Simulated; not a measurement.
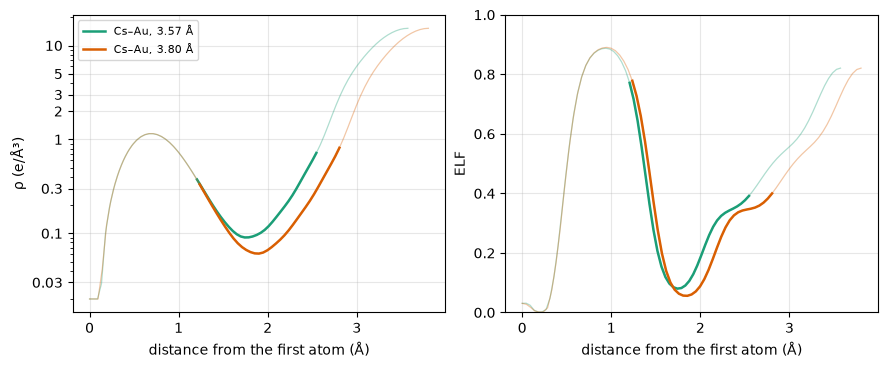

Figure 1: CsAu. Valence electron density and ELF along straight lines between neighbouring atoms. Thin, pale parts lie inside the atomic spheres.

Space group Cmmm; changed on purpose from its base cell (strain +0.0937 x Voigt [0, 0, 0, 0, 0, 1], atoms carried along).

These are results of an electronic-structure code, DFT LDA, scalar-relativistic, plane waves, PAW, not measurements.

The density is the valence pseudo-density of a PAW calculation; it isn't the true density close to the nuclei.

Compare the contacts.

Answer. Cs–Au (3.57 Å): the density is about 0.09 e/Å³ at the midpoint; the ELF is about 0.10 at the midpoint; no shared electron pair shows on this line.
Cs–Au (3.80 Å): the density is about 0.06 e/Å³ at the midpoint; the ELF is about 0.05 at the midpoint: no shared electron pair shows on this line.

Time and hardware: the LDA single point behind this (2 atoms in its input) needed 5.5 s (wall time) on one thread of Arm Neoverse V1, with a peak memory of 0.36 GiB. The host was shared, and the program was a development build.
